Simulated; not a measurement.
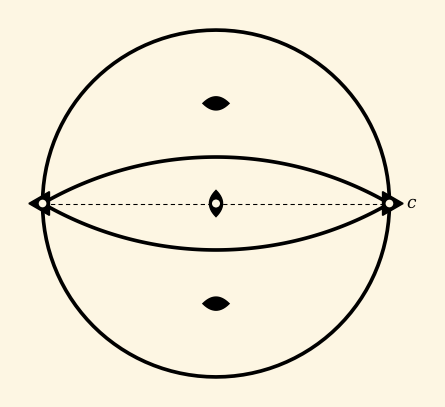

Stereographic projection: heavy lines are mirror planes (a heavy rim: a mirror in the plane of the page); lens, triangle, square and hexagon are 2-, 3-, 4- and 6-fold axes, a lens in an open square is −4, a triangle in an open hexagon −6; thin dashed diameters join the ends of axes that lie in the page; a small open circle marks inversion. The a axis points at the viewer. Computed from the symmetry operations of a computed or model structure of composition WN2.

Which point group is this?

-3m (D3d), order 12, trigonal system: one threefold axis, three twofold axes, three mirror planes, an inversion centre.

Can such a crystal be piezoelectric, pyroelectric or chiral?

It is centrosymmetric, so neither piezoelectric nor pyroelectric; it is not chiral.

Timing: the PBE+D3(BJ) single point behind this (3 atoms in its input) needed 44 s of wall time on one thread (processor not recorded). The program was a development build.
